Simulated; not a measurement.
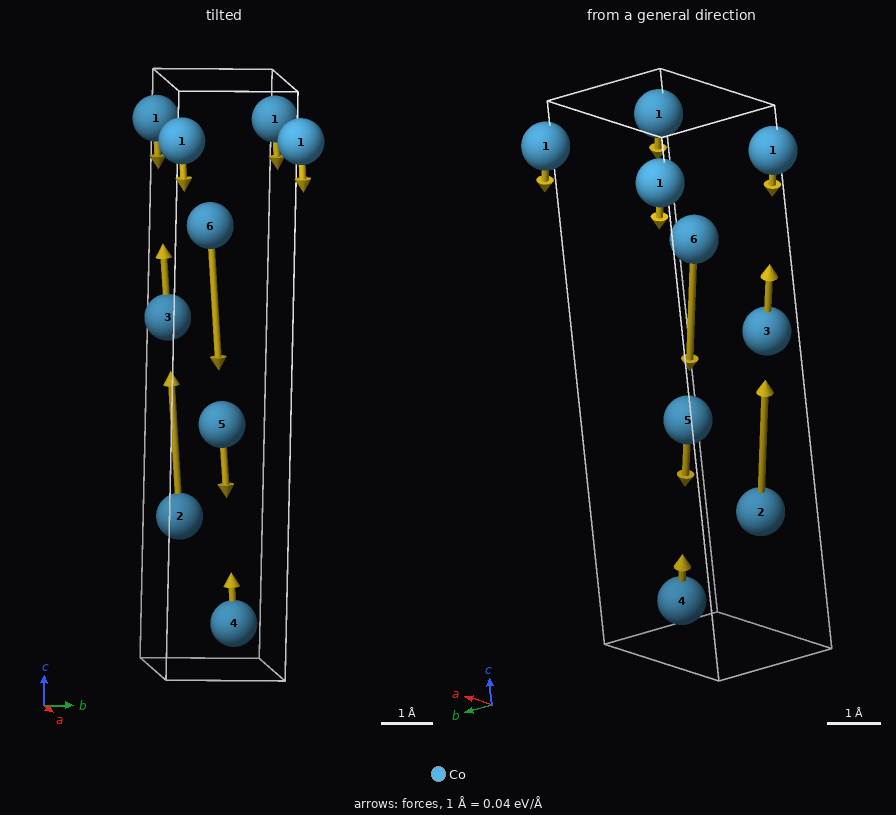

Crystal structure, spheres-only style, seen slightly off an axis and from a general direction. The edges of the simulation cell are marked. The arrows are the computed forces on the atoms.

System: Co. Electronic-structure method: DFT PBE, scalar-relativistic, plane waves, PAW. Parameters: an energy cutoff of 420 eV, a 27×27×5 grid in reciprocal space, Gaussian smearing of 0.15 eV, collinear spins.

Q: Is the structure at a minimum of the energy?

A: No. The atoms still feel forces of up to about 0.1 eV/Å, above a usual threshold of 0.01 to 0.03 eV/Å.

Q: Which atom carries the strongest force?

A: Co2 and Co6, about 0.1 eV/Å.

The model was built from a structure as deposited in the Crystallography Open Database. The cell was then strained or its atoms displaced on purpose. The program was used for an electronic-structure calculation on it.

Time and hardware: the PBE single point behind this (6 atoms in its input) took 2.2 min of wall time on 2 threads of AMD EPYC 9R45 (Zen 5), with a peak memory of 4.3 GiB. The host was shared, so the time is rough. The program was a development build.
